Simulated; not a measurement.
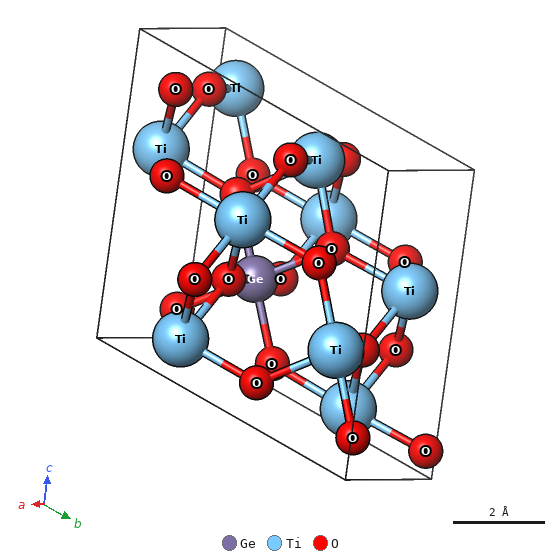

Shown here is a ball-and-stick view of the crystal, taken from a general direction. The box is the supercell; atoms on or close to its faces, edges and corners are drawn wherever they repeat. The host is TiO2, in a cell of 24 sites, and the cell is neutral.

**Where does the cell differ from the host, and how?**

Germanium on a titanium site (a substitutional impurity). It is bonded to six O in a distorted octahedral arrangement at about 1.9 to 2.0 Å. Some metal-metal contacts may not be counted.

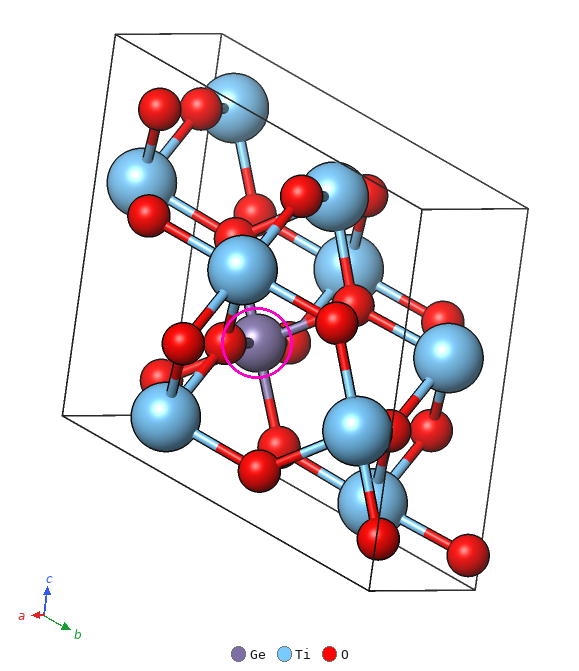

The same cell with a ring at the defect's site.

The atoms were relaxed in the host's cell with DFT PBE+U, scalar-relativistic, plane waves, PAW.

The PBE+U relaxation behind this (24 atoms in its input) took 23 s of wall time on 4 threads of Arm Neoverse V1, with a peak memory of 1.1 GiB. The machine was shared, and the program was a development build.
